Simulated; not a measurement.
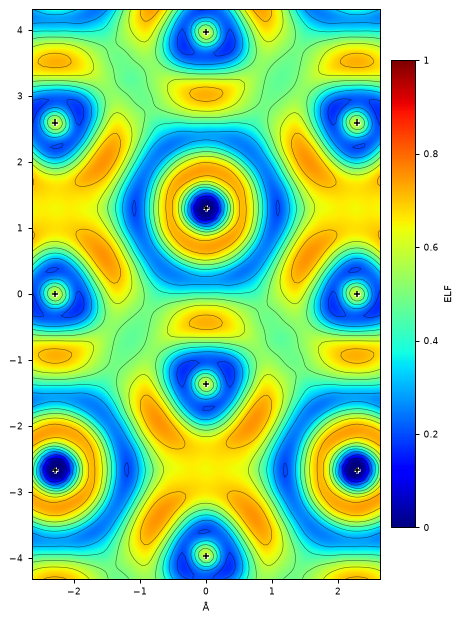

The ELF on a plane through atoms (crosses mark nuclei in the plane).

Method: DFT r2SCAN, scalar-relativistic, plane waves, PAW.

Candidates:
A. AlCu$_{3}$, a = 5.78 Å, b = 5.78 Å, c = 5.78 Å, α = 90.00°, β = 90.00°, γ = 90.00°. Space group Fm-3m; a cell that goes back to a database of computed crystals (as listed there, or changed since), not necessarily the ambient phase; computed without spin polarisation.
B. Si$_{2}$W, a = 4.58 Å, b = 4.58 Å, c = 6.61 Å, α = 90.00°, β = 90.00°, γ = 120.00°. Space group P6₂22; a cell that goes back to a database of computed crystals (as listed there, or changed since), not necessarily the ambient phase.

### Which candidate gave the map?

Candidate B: Si$_{2}$W on the (001) plane of the conventional cell, which holds Si and W. Si–W (2.63 Å): the ELF peaks at about 0.75 in the valence shell of Si, 0.9 Å from its nucleus, and is about 0.45 at the midpoint. Si–Si (2.67 Å): the ELF peaks at about 0.50 in the valence shell of Si, 1.0 Å from its nucleus, and is about 0.45 at the midpoint.

Wall-clock times: r2SCAN single point (8 atoms), 34 s on 2 threads of Arm Neoverse V2; r2SCAN cell relaxation (9 atoms), 95 s on 2 threads of Intel Xeon 6975P-C (Granite Rapids). The times give a sense of scale, and aren't a controlled comparison. The hosts were shared with other jobs. The program was a development build.
